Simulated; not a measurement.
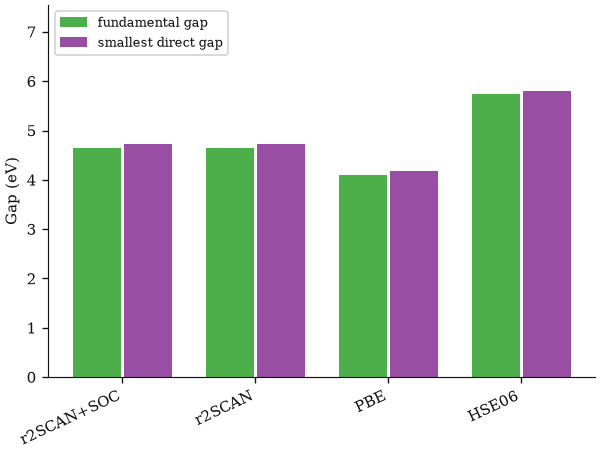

Gaps of ZrO₂, space group P4_2/nmc (No. 137), 6 atoms in the cell, uniaxial (z) strain +1.0%, at several levels of theory on one cell (plane waves and PAW; edges over the mesh and the special points).

How does the gap depend on the level, and does its kind change?

Answer. In rising order: PBE 4.11 eV, r2SCAN 4.65 eV, r2SCAN+SOC 4.65 eV and HSE06 5.73 eV. It is indirect at every level.

Cost: 4 timed runs behind this took 2.5 to 29 s of wall time each, on 2 threads of AMD EPYC 7R13 (Zen 3), plus one NVIDIA H100 GPU for 2 of the runs. Shared hosts; development build.
